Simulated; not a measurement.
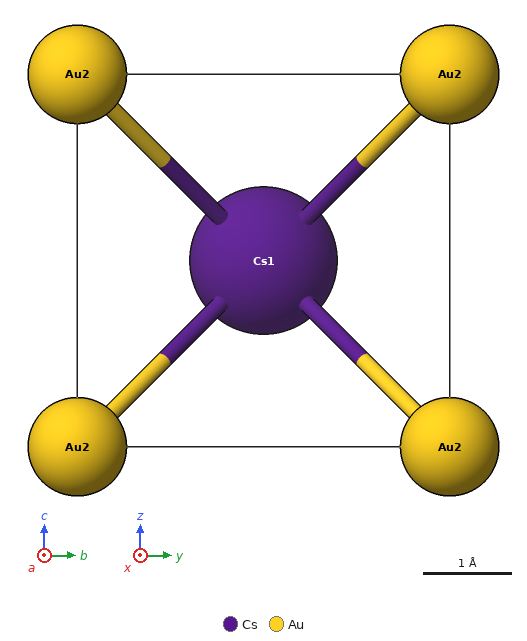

Crystalline CsAu (Pm-3m): the ratio of the cell's length along z to its lengths across, counted as 1 for the reference, is changed at fixed volume (a tetragonal or Bain path), with the atoms kept at their fractional coordinates. x, y and z are the Cartesian axes of the input. The picture shows the reference cell. A ball-and-stick model of the cell of the calculation, seen along the a axis.

Level of theory: DFT r2SCAN, scalar-relativistic, plane waves, PAW. Settings: plane-wave cutoff 500 eV; k-point mesh 8 × 8 × 8; occupations gaussian; smearing width 0.05 eV; no spin polarisation. Energies (free energies at the smearing named) are counted from the relaxed crystal.

```
Cs Au
1.0
     4.27489    0.00000    0.00000
     0.00000    4.27489    0.00000
     0.00000    0.00000    4.27489
Cs Au
1 1
Direct
  0.50000 0.50000 0.50000
  0.00000 0.00000 0.00000
```

> Give the energy at each point (the relative ratio: 0.707, 0.850, 1.000, 1.200, 1.414).

```tsv
axial ratio over its reference value	ΔE (meV/atom)
0.707	160.5
0.850	28.0
1.000	0.0
1.200	36.9
1.414	153.5
```

The lowest computed point lies at the relative ratio 1.00 (0.0 meV/atom). The end points stand at 160.5 meV/atom (0.707) and 153.5 meV/atom (1.414). The distortion takes the space group from Pm-3m to P4/mmm. At the relative ratio 1.414 the cell of the drawing goes a 4.275 → 3.809 Å, b 4.275 → 3.809 Å, c 4.275 → 5.385 Å. The band gap on the mesh, 1.32 eV in the reference, closes at 0.707, 1.414.

Time and hardware: 5 of the runs behind this (r2SCAN single point; inputs of 2 atoms) needed 7.5 to 17 s of wall time each (median 16 s), on one thread (processor not recorded). The program was a development build.
